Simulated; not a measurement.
**Run report: Al, molecular dynamics (part 3 of 4)**

Al (Im-3m, 18 atoms in the cell); DFT PBEsol, scalar-relativistic, plane waves, PAW, no spin polarisation; cutoff 420 eV, 2×2×2 k-mesh, Fermi–Dirac smearing of 0.1551 eV. The structure derives from a Materials Project entry. It belongs to a series of runs on one base structure; here: dynamics (NVT, Nosé–Hoover thermostat) at 1800 K, volume × 1.06.

Geometry of the input (Å; fractional positions):
```
0.0000  -6.4897  -3.2449
3.2449  0.0000  -6.4897
6.4897  -3.2449  0.0000
Al 0.8333  0.8333  0.8333
Al 0.8889  0.5556  0.2222
Al 0.6111  0.9444  0.2778
Al 0.9444  0.2778  0.6111
Al 0.6667  0.6667  0.6667
Al 0.7222  0.3889  0.0556
Al 0.4444  0.7778  0.1111
Al 0.7778  0.1111  0.4444
Al 0.5000  0.5000  0.5000
Al 0.2222  0.8889  0.5556
Al 0.5556  0.2222  0.8889
Al 0.2778  0.6111  0.9444
Al 0.3333  0.3333  0.3333
Al 0.0556  0.7222  0.3889
Al 0.3889  0.0556  0.7222
Al 0.1111  0.4444  0.7778
Al 0.1667  0.1667  0.1667
Al 0.0000  0.0000  0.0000
```

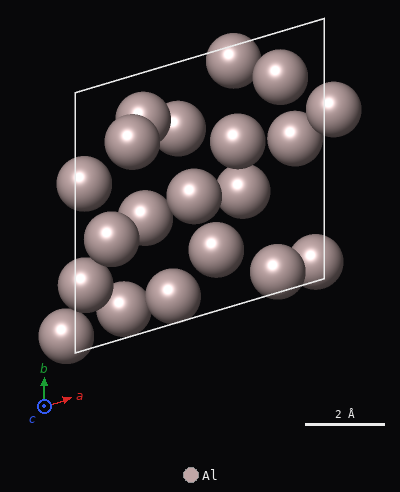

Figure 1. The geometry at step 30 of the log (spheres-only view of the cell of the calculation, along the c axis).

Trajectory as extended XYZ, continued:
```
18
Lattice="0.0000 -6.4897 -3.2449 3.2449 0.0000 -6.4897 6.4897 -3.2449 0.0000" Properties=species:S:1:pos:R:3:forces:R:3 step=8 time_fs=24.0 energy=-9438.08408 temperature=991.6 pressure_GPa=3.17
Al    8.1789   -7.9919   -8.0921   -0.4874  -0.2981  -0.0248
Al    3.0055   -6.4125   -6.3511    1.0319  -0.1944  -0.7990
Al    4.7572   -4.6970   -8.0661    0.4867  -1.1395  -0.5744
Al    4.9557   -8.2499   -4.8467   -0.9308  -0.1957  -0.4407
Al    6.5862   -6.6325   -6.2914   -0.4487   0.5414  -0.4617
Al    1.6734   -4.7984   -4.8183    0.1871   0.2191  -0.2667
Al    3.4220   -3.1452   -6.5943   -0.6472   0.2401   0.6999
Al    3.0523   -6.5271   -3.4924    1.4113   0.9846   1.9711
Al    4.9342   -4.9700   -4.6607   -0.1956   0.5373  -0.3838
Al    6.3569   -3.4145   -6.5146    0.1599   0.5342   0.6844
Al    6.4834   -6.7362   -3.3800    0.1807   1.1050   0.4298
Al    8.2407   -4.7700   -5.1865   -0.4649  -0.0644   0.4501
Al    2.9718   -2.9611   -3.3221    0.4884  -0.3806  -0.1749
Al    5.0707   -1.7571   -4.7503   -0.0984   0.2537   0.1729
Al    4.4620   -4.7723   -1.7793    0.5893  -0.3734  -0.2432
Al    6.7122   -3.4340   -3.1028   -0.2677   0.0634  -0.2696
Al    1.8373   -1.5536   -1.4874   -1.5694  -1.6414  -0.5436
Al    0.0434    0.0795   -0.0076    0.5748  -0.1914  -0.2259
18
Lattice="0.0000 -6.4897 -3.2449 3.2449 0.0000 -6.4897 6.4897 -3.2449 0.0000" Properties=species:S:1:pos:R:3:forces:R:3 step=11 time_fs=33.0 energy=-9437.53873 temperature=753.4 pressure_GPa=4.19
Al    8.1817   -7.9601   -8.0870   -0.4628  -0.3293   0.0014
Al    2.9599   -6.3926   -6.3317    1.2586  -0.2776  -0.8675
Al    4.7380   -4.6821   -8.0712    0.4318  -1.2089  -0.6463
Al    4.9488   -8.3099   -4.8572   -0.9890  -0.1886  -0.4560
Al    6.6030   -6.6632   -6.2358   -0.5935   0.7143  -0.6253
Al    1.6997   -4.7623   -4.8118    0.3799   0.1114  -0.2963
Al    3.4617   -3.0979   -6.6051   -0.8178   0.0702   0.8717
Al    3.0353   -6.5051   -3.5056    1.2888   0.7996   1.9264
Al    4.9503   -4.9855   -4.5992   -0.1901   0.6493  -0.5414
Al    6.3140   -3.4547   -6.4957    0.2277   0.4910   0.7624
Al    6.4907   -6.7798   -3.4126    0.0166   1.1746   0.5327
Al    8.2690   -4.7360   -5.2870   -0.5730  -0.0819   0.5342
Al    2.8890   -2.8706   -3.3583    0.6933  -0.4817  -0.3151
Al    5.1424   -1.7954   -4.6987   -0.1639   0.2558   0.2161
Al    4.3356   -4.7538   -1.8483    0.7144  -0.2658  -0.1278
Al    6.7882   -3.5025   -3.0607   -0.6408   0.1459  -0.3710
Al    1.8533   -1.5927   -1.4577   -1.2876  -1.4157  -0.3205
Al    0.0833    0.1003   -0.0201    0.7073  -0.1625  -0.2775
18
Lattice="0.0000 -6.4897 -3.2449 3.2449 0.0000 -6.4897 6.4897 -3.2449 0.0000" Properties=species:S:1:pos:R:3:forces:R:3 step=15 time_fs=45.0 energy=-9437.46626 temperature=741.5 pressure_GPa=4.70
Al    8.1651   -7.9322   -8.0802   -0.3239  -0.3602   0.0008
Al    2.9554   -6.3788   -6.3434    1.2953  -0.3977  -0.6232
Al    4.7307   -4.7148   -8.1054    0.2303  -0.8163  -0.2781
Al    4.8960   -8.3986   -4.8909   -0.7301  -0.0597  -0.2376
Al    6.5981   -6.6720   -6.1892   -0.7149   0.7979  -0.6441
Al    1.7531   -4.7098   -4.8168    0.5294  -0.1208  -0.3515
Al    3.4778   -3.0344   -6.5800   -0.9043  -0.6101   0.9654
Al    3.0648   -6.4464   -3.4426    0.2041  -0.5567   0.7519
Al    4.9634   -4.9768   -4.5417   -0.1905   0.6951  -0.7511
Al    6.2666   -3.4878   -6.4372    0.2303   0.2412   0.4714
Al    6.5002   -6.7864   -3.4327   -0.2126   0.9512   0.4899
Al    8.2813   -4.6932   -5.3980   -0.5835   0.0535   0.5813
Al    2.8098   -2.7705   -3.4219    0.9063  -0.5005  -0.4453
Al    5.2309   -1.8352   -4.6193   -0.3290   0.2640   0.2317
Al    4.1986   -4.7385   -1.9441    0.9679   0.2797   0.4801
Al    6.8605   -3.5876   -3.0211   -0.9118   0.3118  -0.4549
Al    1.8231   -1.7019   -1.4295   -0.0364  -0.0216   0.1504
Al    0.1684    0.1210   -0.0497    0.5730  -0.1506  -0.3373
18
Lattice="0.0000 -6.4897 -3.2449 3.2449 0.0000 -6.4897 6.4897 -3.2449 0.0000" Properties=species:S:1:pos:R:3:forces:R:3 step=19 time_fs=57.0 energy=-9437.52271 temperature=805.9 pressure_GPa=4.80
Al    8.1315   -7.9225   -8.0730   -0.1421  -0.4094   0.0333
Al    3.0168   -6.3850   -6.3878    0.9876  -0.4100  -0.3461
Al    4.7355   -4.7897   -8.1539    0.0652  -0.1764   0.3103
Al    4.8049   -8.4920   -4.9374   -0.2783   0.1448   0.0788
Al    6.5569   -6.6403   -6.1740   -0.5956   0.6843  -0.3843
Al    1.8334   -4.6622   -4.8403    0.2979  -0.3247  -0.4023
Al    3.4484   -3.0008   -6.5046   -0.6729  -1.1524   0.9020
Al    3.1071   -6.4144   -3.3388   -0.5690  -1.7099  -0.4252
Al    4.9660   -4.9325   -4.5212   -0.4218   0.5212  -0.7173
Al    6.2293   -3.5084   -6.3539    0.0319   0.1288  -0.0738
Al    6.5000   -6.7445   -3.4284   -0.1792   0.5109   0.3024
Al    8.2644   -4.6460   -5.4812   -0.3480   0.3740   0.5649
Al    2.7752   -2.6937   -3.5085    0.9073  -0.3409  -0.2399
Al    5.3039   -1.8622   -4.5268   -0.5280   0.2450   0.1176
Al    4.1097   -4.7070   -2.0163    1.3003   1.0654   1.1949
Al    6.8891   -3.6582   -3.0038   -0.6561   0.4478  -0.3987
Al    1.7881   -1.8180   -1.3963    0.7363   0.6871  -0.0743
Al    0.2835    0.1337   -0.0977    0.0645  -0.2855  -0.4423
18
Lattice="0.0000 -6.4897 -3.2449 3.2449 0.0000 -6.4897 6.4897 -3.2449 0.0000" Properties=species:S:1:pos:R:3:forces:R:3 step=22 time_fs=66.0 energy=-9437.69326 temperature=924.7 pressure_GPa=4.76
Al    8.1003   -7.9290   -8.0664    0.0080  -0.4552   0.0983
Al    3.0988   -6.4037   -6.4346    0.6575  -0.3473  -0.1708
Al    4.7420   -4.8553   -8.1824    0.0296   0.2543   0.6486
Al    4.7240   -8.5592   -4.9713    0.0889   0.4427   0.3273
Al    6.5047   -6.5922   -6.1762   -0.3643   0.5740  -0.1202
Al    1.9059   -4.6364   -4.8717   -0.1140  -0.5546  -0.3184
Al    3.4026   -3.0120   -6.4161   -0.1166  -1.0184   0.4862
Al    3.1234   -6.4437   -3.2692   -0.4638  -1.7176  -0.7004
Al    4.9540   -4.8804   -4.5297   -0.7675   0.1956  -0.3960
Al    6.2023   -3.5193   -6.2908   -0.1824   0.2885  -0.4865
Al    6.4936   -6.6934   -3.4141   -0.0188   0.1935   0.1558
Al    8.2391   -4.5980   -5.5259    0.0194   0.5604   0.5218
Al    2.7795   -2.6468   -3.5838    0.7273  -0.2240   0.0606
Al    5.3426   -1.8746   -4.4514   -0.6411   0.1948  -0.0821
Al    4.0842   -4.6501   -2.0341    1.1689   0.9442   1.1270
Al    6.8879   -3.6977   -3.0043   -0.2950   0.4816  -0.2885
Al    1.7833   -1.8863   -1.3724    0.6744   0.6166  -0.3182
Al    0.3757    0.1341   -0.1494   -0.4106  -0.4292  -0.5445
18
Lattice="0.0000 -6.4897 -3.2449 3.2449 0.0000 -6.4897 6.4897 -3.2449 0.0000" Properties=species:S:1:pos:R:3:forces:R:3 step=26 time_fs=78.0 energy=-9437.74167 temperature=1021.5 pressure_GPa=4.94
Al    8.0585   -7.9589   -8.0522    0.2247  -0.5009   0.2285
Al    3.2400   -6.4446   -6.5059    0.2200  -0.1948   0.0935
Al    4.7526   -4.9331   -8.1925    0.0852   0.5671   0.6444
Al    4.6187   -8.6277   -5.0014    0.5925   1.3085   0.7090
Al    6.4175   -6.4999   -6.1839   -0.0060   0.4639   0.1256
Al    1.9969   -4.6289   -4.9272   -0.9300  -1.1758   0.1769
Al    3.3383   -3.0694   -6.2775    0.8314  -0.0463  -0.7321
Al    3.1281   -6.5569   -3.2031    0.1742  -0.7342  -0.4054
Al    4.9009   -4.8022   -4.5565   -1.1052  -0.3805   0.2895
Al    6.1564   -3.5193   -6.2275   -0.3078   0.6114  -0.8338
Al    6.4848   -6.6150   -3.3878    0.1558  -0.0753   0.0054
Al    8.2079   -4.5068   -5.5638    0.6560   0.5224   0.4177
Al    2.8165   -2.5928   -3.6829    0.2158  -0.2286   0.5196
Al    5.3667   -1.8829   -4.3529   -0.6061   0.1436  -0.4039
Al    4.0989   -4.5365   -2.0109    0.4462  -0.5900   0.4213
Al    6.8742   -3.7303   -3.0177    0.0871   0.4307  -0.1778
Al    1.8047   -1.9537   -1.3548    0.1195   0.2945  -0.5780
Al    0.4822    0.1152   -0.2453   -0.8533  -0.4156  -0.5005
18
Lattice="0.0000 -6.4897 -3.2449 3.2449 0.0000 -6.4897 6.4897 -3.2449 0.0000" Properties=species:S:1:pos:R:3:forces:R:3 step=30 time_fs=90.0 energy=-9437.41089 temperature=955.8 pressure_GPa=5.52
Al    8.0269   -8.0161   -8.0253    0.4486  -0.4613   0.4018
Al    3.3984   -6.4974   -6.5748   -0.2902  -0.0009   0.4510
Al    4.7681   -4.9852   -8.1716    0.1284   0.6625   0.0273
Al    4.5395   -8.6300   -4.9960    0.9380   2.0964   0.9746
Al    6.3263   -6.3797   -6.1860    0.3455   0.2870   0.2258
Al    2.0433   -4.6825   -4.9756   -1.5687  -1.6088   0.6278
Al    3.3129   -3.1310   -6.1723    1.2372   1.0442  -2.0564
Al    3.1400   -6.7147   -3.1562    0.4040   0.1001  -0.1742
Al    4.7903   -4.7400   -4.5701   -0.8227  -0.7899   0.7788
Al    6.0940   -3.4892   -6.2027   -0.0477   0.4793  -0.5500
Al    6.4830   -6.5368   -3.3598    0.1574  -0.2113  -0.0943
Al    8.2083   -4.3851   -5.5815    0.9674   0.2772   0.2796
Al    2.8656   -2.5495   -3.7587   -0.4746  -0.4403   0.9632
Al    5.3614   -1.8837   -4.2710   -0.2451   0.1518  -0.5992
Al    4.1389   -4.4483   -1.9630   -0.0287  -1.9345  -0.0021
Al    6.8634   -3.7417   -3.0417    0.2346   0.3370  -0.2327
Al    1.8336   -2.0074   -1.3676   -0.4301   0.1638  -0.9754
Al    0.5497    0.0747   -0.3698   -0.9534  -0.1524  -0.0456
18
Lattice="0.0000 -6.4897 -3.2449 3.2449 0.0000 -6.4897 6.4897 -3.2449 0.0000" Properties=species:S:1:pos:R:3:forces:R:3 step=34 time_fs=102.0 energy=-9437.61609 temperature=1133.5 pressure_GPa=5.66
Al    8.0172   -8.0992   -7.9763    0.6148  -0.2074   0.5352
Al    3.5478   -6.5522   -6.6231   -0.9356   0.2723   0.7562
Al    4.7907   -5.0046   -8.1490    0.0721   0.7576  -0.7400
Al    4.5047   -8.5302   -4.9409    0.9464   1.2026   0.8258
Al    6.2495   -6.2396   -6.1763    0.7301   0.0155   0.3298
Al    2.0150   -4.8160   -4.9982   -0.9672  -0.5398   0.0248
Al    3.3455   -3.1463   -6.1640    0.3478   0.8958  -1.9517
Al    3.1714   -6.8756   -3.1172    0.0741   0.5833  -0.1171
Al    4.6339   -4.7150   -4.5457   -0.0142  -0.8288   0.7399
Al    6.0275   -3.4345   -6.2037    0.4459  -0.0800   0.2032
Al    6.4888   -6.4663   -3.3356    0.0270  -0.3244  -0.1753
Al    8.2572   -4.2440   -5.5852    0.6966  -0.0708   0.1340
Al    2.8931   -2.5279   -3.7894   -0.9128  -0.7567   0.8860
Al    5.3434   -1.8769   -4.2161    0.2536   0.0955  -0.5722
Al    4.1818   -4.4490   -1.9112    0.0605  -1.3567   0.0462
Al    6.8636   -3.7360   -3.0797    0.1711   0.2042  -0.4540
Al    1.8424   -2.0540   -1.4315   -0.6423   0.2383  -1.1943
Al    0.5704    0.0236   -0.5007   -0.9677  -0.1006   0.7235
18
Lattice="0.0000 -6.4897 -3.2449 3.2449 0.0000 -6.4897 6.4897 -3.2449 0.0000" Properties=species:S:1:pos:R:3:forces:R:3 step=38 time_fs=114.0 energy=-9437.73293 temperature=1279.1 pressure_GPa=5.67
Al    8.0388   -8.1948   -7.8978    0.6288   0.4761   0.5185
Al    3.6549   -6.5944   -6.6353   -1.4357   0.6570   0.7035
Al    4.8173   -4.9858   -8.1622   -0.1195   0.6540  -1.0650
Al    4.5182   -8.3651   -4.8419    0.9585  -0.2828   0.2527
Al    6.2073   -6.0930   -6.1489    0.9817  -0.2760   0.4275
Al    1.9365   -4.9822   -5.0208    0.1103   0.8791  -0.7445
Al    3.3976   -3.1166   -6.2542   -0.6654   0.3212  -0.9432
Al    3.2071   -7.0128   -3.0821   -0.4988   1.0032   0.1153
Al    4.4690   -4.7311   -4.4832    0.5780  -0.5358   0.2609
Al    5.9808   -3.3803   -6.1965    0.7856  -0.3331   0.4577
Al    6.4960   -6.4100   -3.3196   -0.2107  -0.4772  -0.2668
Al    8.3437   -4.1020   -5.5818    0.1688  -0.7350   0.0373
Al    2.8768   -2.5443   -3.7780   -0.6388  -0.8896   0.0584
Al    5.3366   -1.8651   -4.1881    0.4324  -0.0232  -0.3396
Al    4.2299   -4.5194   -1.8541    0.2689  -0.2720   0.2668
Al    6.8723   -3.7198   -3.1428   -0.0196  -0.0551  -0.5999
Al    1.8205   -2.0901   -1.5568   -0.2838   0.3108  -0.4763
Al    0.5405   -0.0368   -0.5996   -1.0407  -0.4217   1.3365
18
Lattice="0.0000 -6.4897 -3.2449 3.2449 0.0000 -6.4897 6.4897 -3.2449 0.0000" Properties=species:S:1:pos:R:3:forces:R:3 step=41 time_fs=123.0 energy=-9437.49530 temperature=1233.4 pressure_GPa=5.80
Al    8.0769   -8.2543   -7.8195    0.5448   1.2118   0.3294
Al    3.6906   -6.6060   -6.6206   -1.4155   0.8035   0.4746
Al    4.8345   -4.9489   -8.2076   -0.2262   0.3597  -0.8925
Al    4.5616   -8.2421   -4.7550    1.0542  -0.9693  -0.3119
Al    6.2072   -5.9882   -6.1135    0.8825  -0.5162   0.3798
Al    1.8756   -5.0859   -5.0607    0.5041   1.3019  -0.7575
Al    3.4186   -3.0808   -6.3597   -0.9744   0.0155  -0.2942
Al    3.2194   -7.0858   -3.0514   -0.8979   1.2773   0.4613
Al    4.3594   -4.7629   -4.4244    0.7796  -0.2753  -0.1507
Al    5.9703   -3.3487   -6.1763    0.7514  -0.2548   0.1953
Al    6.4949   -6.3824   -3.3161   -0.4705  -0.6066  -0.3345
Al    8.4178   -4.0155   -5.5773   -0.3677  -1.3611   0.1778
Al    2.8418   -2.5869   -3.7649   -0.0180  -0.7876  -0.8457
Al    5.3453   -1.8561   -4.1787    0.2081   0.0173  -0.0675
Al    4.2756   -4.5870   -1.8016    0.3607   0.1034   0.3481
Al    6.8789   -3.7086   -3.2114   -0.2007  -0.3793  -0.4780
Al    1.7926   -2.1073   -1.6715    0.1262   0.4995   0.7042
Al    0.4829   -0.0963   -0.6334   -0.6407  -0.4397   1.0618
18
Lattice="0.0000 -6.4897 -3.2449 3.2449 0.0000 -6.4897 6.4897 -3.2449 0.0000" Properties=species:S:1:pos:R:3:forces:R:3 step=45 time_fs=135.0 energy=-9437.15812 temperature=1147.0 pressure_GPa=5.93
Al    8.1532   -8.2782   -7.7007    0.3632   1.8048  -0.4715
Al    3.6778   -6.5868   -6.5801   -0.8313   0.5434   0.1785
Al    4.8482   -4.8837   -8.3079   -0.1709  -0.0872  -0.3801
Al    4.6686   -8.1175   -4.6513    0.9169  -1.1355  -0.6275
Al    6.2454   -5.8699   -6.0488    0.4994  -0.8839   0.1776
Al    1.8133   -5.1702   -5.1450    0.2936   1.1437   0.1772
Al    3.4038   -3.0321   -6.5161   -0.9423  -0.3074   0.2315
Al    3.1955   -7.1278   -2.9886   -0.9150   1.2789   0.4655
Al    4.2453   -4.8187   -4.3515    0.9407  -0.1400  -0.3938
Al    5.9880   -3.3162   -6.1420    0.3339  -0.0300  -0.2803
Al    6.4709   -6.3724   -3.3262   -0.6853  -0.6354  -0.2473
Al    8.4983   -3.9603   -5.5593   -1.2672  -1.7110   0.9450
Al    2.7956   -2.6799   -3.7885    0.5453  -0.5019  -1.5757
Al    5.3642   -1.8418   -4.1672   -0.2870   0.2499   0.3724
Al    4.3544   -4.6752   -1.7148    0.3446   0.1594   0.1837
Al    6.8780   -3.7126   -3.3253   -0.4031  -0.8280  -0.1216
Al    1.7615   -2.1059   -1.7921    0.5590   0.9000   1.7477
Al    0.3815   -0.1944   -0.6385    0.7055   0.1802  -0.3811
18
Lattice="0.0000 -6.4897 -3.2449 3.2449 0.0000 -6.4897 6.4897 -3.2449 0.0000" Properties=species:S:1:pos:R:3:forces:R:3 step=49 time_fs=147.0 energy=-9437.24440 temperature=1243.3 pressure_GPa=5.87
Al    8.2492   -8.2129   -7.6060   -0.1397   1.4156  -1.8440
Al    3.6221   -6.5399   -6.5285   -0.0327  -0.0203   0.0076
Al    4.8537   -4.8204   -8.4311   -0.0052  -0.3187   0.0630
Al    4.8233   -8.0475   -4.5754    0.1068  -0.9992  -0.4788
Al    6.3110   -5.7939   -5.9730    0.1728  -1.1149  -0.0301
Al    1.7637   -5.1973   -5.2207   -0.2099   0.8752   1.4721
Al    3.3405   -2.9975   -6.6653   -0.5958  -0.4585   0.5864
Al    3.1263   -7.1057   -2.9030   -0.2804   0.9320  -0.2274
Al    4.1773   -4.8844   -4.2958    1.0855  -0.2659  -0.3458
Al    6.0233   -3.2843   -6.1205   -0.1886   0.2140  -0.5782
Al    6.4134   -6.3936   -3.3473   -0.2674  -0.2607   0.3539
Al    8.5194   -3.9889   -5.4937   -1.1353  -1.1494   1.1491
Al    2.7719   -2.8003   -3.8886    0.1102   0.0622  -0.9421
Al    5.3700   -1.8150   -4.1362   -0.4973   0.2876   0.7509
Al    4.4524   -4.7583   -1.6171    0.0855   0.0243  -0.2076
Al    6.8569   -3.7573   -3.4489   -0.4264  -0.7110   0.2328
Al    1.7593   -2.0602   -1.8330    1.0704   0.7405   0.9938
Al    0.3100   -0.2862   -0.6597    1.1474   0.7472  -0.9556
18
Lattice="0.0000 -6.4897 -3.2449 3.2449 0.0000 -6.4897 6.4897 -3.2449 0.0000" Properties=species:S:1:pos:R:3:forces:R:3 step=52 time_fs=156.0 energy=-9437.31073 temperature=1316.4 pressure_GPa=5.97
Al    8.3191   -8.1141   -7.5912   -0.7650   0.4758  -2.3553
Al    3.5756   -6.5028   -6.4882    0.3426  -0.3119  -0.0631
Al    4.8573   -4.7820   -8.5247    0.0758  -0.2996   0.2809
Al    4.9478   -8.0290   -4.5345   -0.7064  -1.1708  -0.5988
Al    6.3681   -5.7729   -5.9154   -0.0168  -1.1074  -0.1977
Al    1.7202   -5.1874   -5.2339   -0.4882   0.7145   1.5708
Al    3.2713   -2.9857   -6.7604    0.1116  -0.1780   0.8572
Al    3.0614   -7.0559   -2.8426    0.1306   0.6043  -0.6118
Al    4.1617   -4.9432   -4.2652    1.1009  -0.3568  -0.2717
Al    6.0457   -3.2535   -6.1227   -0.4254   0.2990  -0.6121
Al    6.3592   -6.4195   -3.3530    0.3742   0.3035   1.0539
Al    8.4973   -4.0516   -5.4062   -0.0731  -0.3916   0.2322
Al    2.7592   -2.8923   -3.9994   -0.2930   0.4432  -0.1640
Al    5.3584   -1.7849   -4.0883   -0.3538   0.1189   0.7904
Al    4.5308   -4.8204   -1.5482   -0.3220   0.0060  -0.5263
Al    6.8260   -3.8159   -3.5362   -0.5190  -0.2486   0.7021
Al    1.7923   -1.9998   -1.8278    1.3112   0.2424   0.1267
Al    0.2923   -0.3331   -0.7057    0.5159   0.8570  -0.2137
```

Cost: the PBEsol dynamics run behind this (18 atoms in its input) took 83 s on 4 threads of Arm Neoverse V2. Launch command: `dft run input.yaml --threads 4 --pin off --max-ram 5120MiB --backend cpu --events-out ev --progress --plain --runs-dir out`. The host was shared, so the time is rough. The program was a development build.
